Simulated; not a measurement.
SrTl: several calculations on one system

**1. Relaxation**

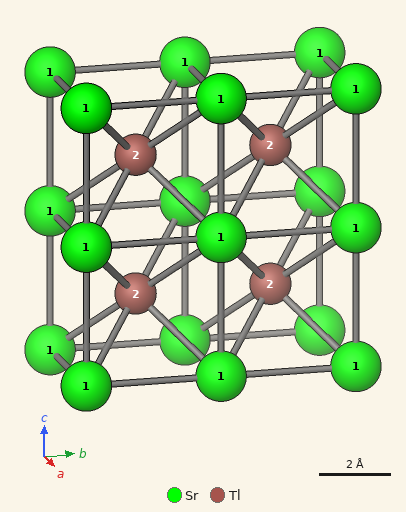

Starting structure of a crystal of SrTl (set up in P4/mmm). A ball-and-stick model of the cell of the calculation, repeated 1 × 2 × 2 with one cell outlined, seen slightly off an axis.

Case: biaxial strain in the a-b plane of -2.0 %; c and atoms relaxed.

Theory: DFT PBEsol, scalar-relativistic, plane waves, PAW.

Input
```yaml
crystal:
  lattice:
    - [3.9410041702, 0.0, 0.0]
    - [0.0, 3.9410041702, 0.0]
    - [0.0, 0.0, 4.0696900206]
  atoms:
    - { symbol: Sr, position: [0.0, 0.0, 0.0] }
    - { symbol: Tl, position: [0.5, 0.5, 0.5] }
basis:
  ecutwfc: 420
kpoints:
  mp_grid: { grid: [14, 14, 14] }
hamiltonian:
  xc: pbesol
scf:
  occupations: { method: gaussian, width: 0.1 }
output:
  forces: true
  stress: true
  eigenvalues: true
relax:
  adjacent_minimum: "off"
  f_tol: 0.008
  max_steps: 40
  cell: { stress_tol: 0.015, fix: [a, b, gamma] }
```

Launched with:
```bash
dft run input.yaml --threads 1 --pin off --max-ram 2560MiB --backend cpu --events-out ev --progress --plain --runs-dir out
```

Q: Predict the outcome.

A: After 2 accepted moves (3 points after the start) the energy has fallen by 0.1 meV per atom. All forces vanish by symmetry, so only the cell relaxes. Pressure: 0.87 GPa at the start and 0.70 GPa at the end. The SCF was repeated once at an unchanged geometry on a basis and grid sized afresh for the cell, which shifted the energy by less than 0.05 meV per atom at most. The atoms keep their places relative to the cell (all moves are under 0.005 Å). The drawn cell changes as follows: a = b unchanged at 3.941 Å, c 4.070 → 4.090 Å (+0.5 %); the volume changes by +0.5 %. Among the contacts that change: Sr1–Sr1 4.070 → 4.090 Å, Sr1–Tl2 3.451 → 3.456 Å. The space group stays P4/mmm (No. 123). Cost: 31 s on 1 thread of Intel(R) Xeon(R) 6975P-C (Granite Rapids), on a shared host, peak memory 0.6 GiB.

History of the run:

| step | E − E(0), meV/atom | pressure, GPa | volume, Å³/atom | note |
| --- | --- | --- | --- | --- |
| 0 | 0.00 | 0.87 | 31.604 |  |
| 1 | -0.09 | 0.77 | 31.696 |  |
| 2 | -0.10 | 0.70 | 31.758 |  |
| 3 | -0.12 | 0.70 | 31.758 | same geometry, new basis |

**2. Relaxation**

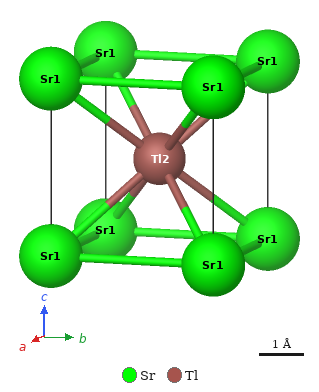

Crystalline SrTl (set up in P4/mmm), before the relaxation. The picture is a ball-and-stick view of the cell of the calculation, seen slightly off an axis.

Case: biaxial strain in the a-b plane of -3.0 %; c and atoms relaxed.

The calculation used DFT PBEsol, scalar-relativistic, plane waves, PAW.

Input file:
```yaml
crystal:
  lattice:
    - [3.9007898419, 0.0, 0.0]
    - [0.0, 3.9007898419, 0.0]
    - [0.0, 0.0, 4.0938186176]
  atoms:
    - { symbol: Sr, position: [0.0, 0.0, 0.0] }
    - { symbol: Tl, position: [0.5, 0.5, 0.5] }
basis:
  ecutwfc: 420
kpoints:
  mp_grid: { grid: [14, 14, 14] }
hamiltonian:
  xc: pbesol
scf:
  occupations: { method: gaussian, width: 0.1 }
output:
  forces: true
  stress: true
  eigenvalues: true
relax:
  adjacent_minimum: "off"
  f_tol: 0.008
  max_steps: 40
  cell: { stress_tol: 0.015, fix: [a, b, gamma] }
```

Launched with:
```bash
dft run input.yaml --threads 1 --pin off --max-ram 2560MiB --backend cpu --events-out ev --progress --plain --runs-dir out
```

> Where does the relaxation end?

The atoms keep their places relative to the cell (all moves are under 0.005 Å). The drawn cell changes as follows: a = b unchanged at 3.901 Å, c 4.094 → 4.131 Å (+0.9 %); the volume changes by +0.9 %. Among the contacts that change: Sr1–Tl2 3.435 → 3.446 Å. The space group stays P4/mmm (No. 123). After 2 accepted moves (3 points after the start) the energy has fallen by 0.8 meV per cell of the calculation. All forces vanish by symmetry, so only the cell relaxes. The pressure goes from 1.38 to 1.05 GPa. The SCF was repeated once at an unchanged geometry on a basis and grid sized afresh for the cell, which shifted the energy by 0.1 meV per cell of the calculation at most.

History of the run:

```csv
step,"E − E(0), meV/atom","pressure, GPa","volume, Å³/atom",note
0,0.00,1.38,31.146,
1,-0.33,1.18,31.318,
2,-0.39,1.05,31.430,
3,-0.42,1.05,31.430,"same geometry, new basis"
```

After the run, drawn alike:

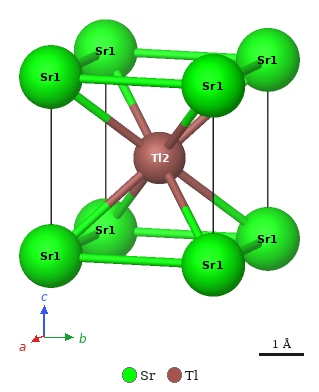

**3. A change**

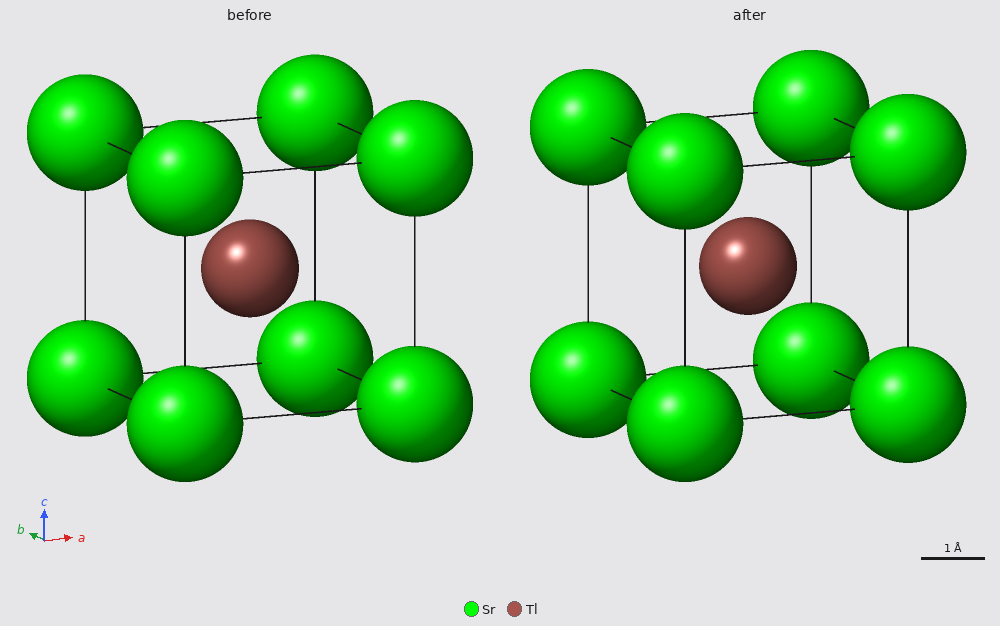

Left: a crystal of SrTl (set up in Pm-3m). Right: the same structure after one change, at the same scale. Style: spheres-only. Shown: the cell of the calculation, slightly off an axis.

These are results of an electronic-structure code, DFT PBEsol, scalar-relativistic, plane waves, PAW, not measurements. (plane-wave cutoff 420 eV; k-point mesh 14 × 14 × 14; occupations gaussian; smearing width 0.1 eV; no spin polarisation)

### What distinguishes the right structure from the left one?

Biaxial strain in the a–b plane, −3.0 %, is applied. The c axis and the atoms are relaxed.

### What does the change do?

Energy change: +9.9 meV per atom. The pressure goes from 0.0 to 1.0 GPa. The principal stresses (compression positive) are 0.0 GPa along c and 1.6 GPa across it. Cell: a = b 4.021 → 3.901 Å (−3.0 %), c 4.021 → 4.131 Å (+2.7 %). Volume −3.3 %. No atom moves by more than 0.005 Å relative to the cell. Among the bonded contacts that change: Sr–Sr 4.021 → 3.901 to 4.131 Å, Sr–Tl 3.483 → 3.446 Å. The space group (tolerance 0.01 Å) goes from Pm-3m (No. 221) to P4/mmm (No. 123).
